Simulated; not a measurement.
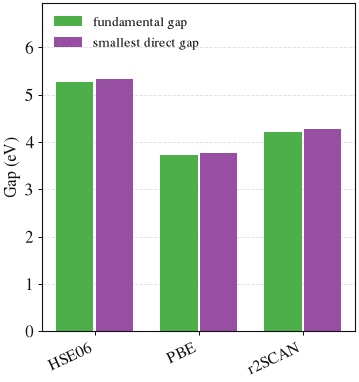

Gaps of ZrO₂, space group P2_1/c (No. 14), 12 atoms in the cell, hydrostatic strain −1.0%, at several levels of theory on one cell (plane waves and PAW; edges over the mesh and the special points).

Q: How does the gap depend on the level, and does its kind change?

A: In rising order: PBE 3.72 eV, r2SCAN 4.21 eV and HSE06 5.27 eV. It is indirect at every level.

Run times: 3 timed runs behind this (inputs of 12 atoms) took 6 to 83 s of wall time each, on one NVIDIA H100 GPU, with 2 threads of AMD EPYC 7R13 (Zen 3). The hosts were shared, and the program was a development build.
